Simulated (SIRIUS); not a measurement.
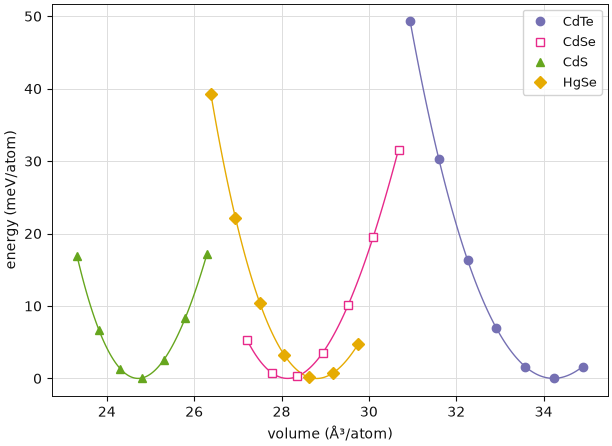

Plotted: energy against volume, with one curve for each compound, for CdS, CdSe, CdTe and HgSe (all in space group F-43m (No. 216)).

Calculation (SIRIUS 7.12.0): plane-wave DFT, no spin polarisation; energies at scaled volumes of the given cell, shape and fractions fixed, counted from the fit's minimum, third-order Birch-Murnaghan fit. Level: PBEsol.

occupations Fermi–Dirac; smearing width 0.05 eV; potentials dojo sr pbesol 0.4.1 standard.

Settings that differ: CdTe: density cutoff 5550 eV, wave cutoff 1390 eV, k mesh 7×7×7; CdSe: density cutoff 5550 eV, wave cutoff 1390 eV, k mesh 8×8×8; CdS: density cutoff 5550 eV, wave cutoff 1390 eV, k mesh 8×8×8; HgSe: density cutoff 4710 eV, wave cutoff 1180 eV, k mesh 8×8×8.

The numbers behind the figure:

CdTe:
```csv
volume (Å³/atom),energy (meV/atom)
30.95,49.28
31.61,30.23
32.26,16.28
32.92,6.91
33.58,1.63
34.24,0.00
34.90,1.64
```

CdSe:
```csv
volume (Å³/atom),energy (meV/atom)
27.21,5.37
27.78,0.75
28.36,0.29
28.94,3.53
29.52,10.07
30.10,19.53
30.68,31.59
```

CdS:
```csv
volume (Å³/atom),energy (meV/atom)
23.32,16.89
23.82,6.75
24.31,1.31
24.81,0.06
25.30,2.56
25.80,8.40
26.30,17.22
```

HgSe:
```csv
volume (Å³/atom),energy (meV/atom)
26.38,39.24
26.94,22.20
27.51,10.39
28.07,3.22
28.63,0.18
29.19,0.81
29.75,4.70
```

Caveats: spin-orbit coupling left out, heavy elements (HgSe).

Timing: 4 timed runs behind this (PBEsol equation of state; inputs of 2 atoms) took 2.1 to 5.2 min of wall time each, on 4 threads of various Intel Xeon processors. The hosts were shared with other jobs, which can slow a run.
